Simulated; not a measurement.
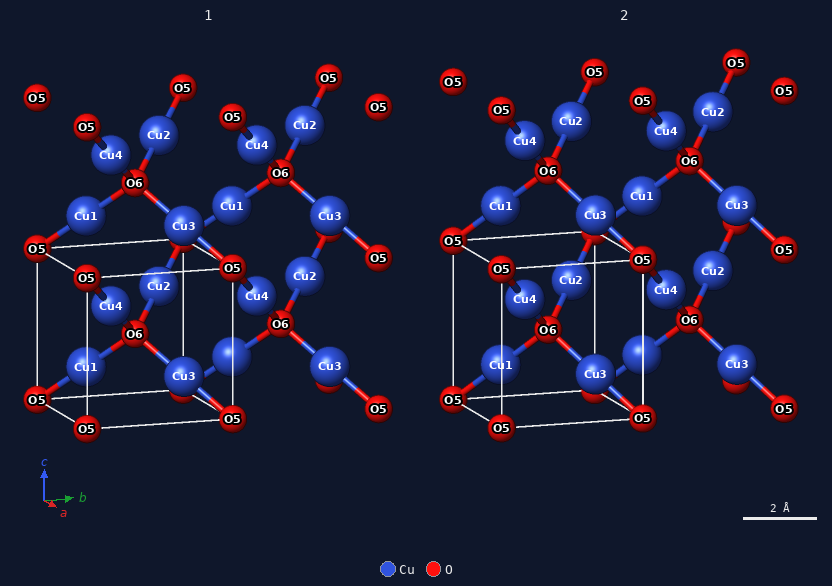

Two geometries of solid Cu2O (set up in Pn-3m): one is the relaxed structure, the other was perturbed away from it. The picture is a ball-and-stick view of the cell of the calculation, repeated 1 × 2 × 2 with one cell outlined, seen slightly off an axis.

Computed with DFT PBEsol, scalar-relativistic, plane waves, PAW. (plane-wave cutoff 420 eV; k-point mesh 8 × 8 × 8; occupations gaussian; smearing width 0.02 eV; no spin polarisation)

> Which is the distorted one, and what does the distortion cost?

Structure 2 is the perturbed one. Biaxial strain in the a–b plane, −3.0 %, is applied. The c axis and the atoms are relaxed. The drawn cell changes as follows: a = b 4.222 → 4.096 Å (−3.0 %), c 4.222 → 4.445 Å (+5.3 %); the volume changes by −0.9 %. No atom moves by more than 0.005 Å relative to the cell. The space group (tolerance 0.01 Å) goes from Pn-3m (No. 224) to P4_2/nnm (No. 134). Energy change: +3.4 meV per atom. The pressure goes from 0.0 to 0.9 GPa. The principal stresses (compression positive) are 0.0 GPa along c and 1.4 GPa across it.

Wall time of the runs with 6 atoms in the input, where recorded: PBEsol single point, 10 s; PBEsol cell relaxation, 3.1 min. They ran on one thread of Arm Neoverse V1. This isn't a like-for-like benchmark. The hosts were shared with other jobs. The program was a development build.
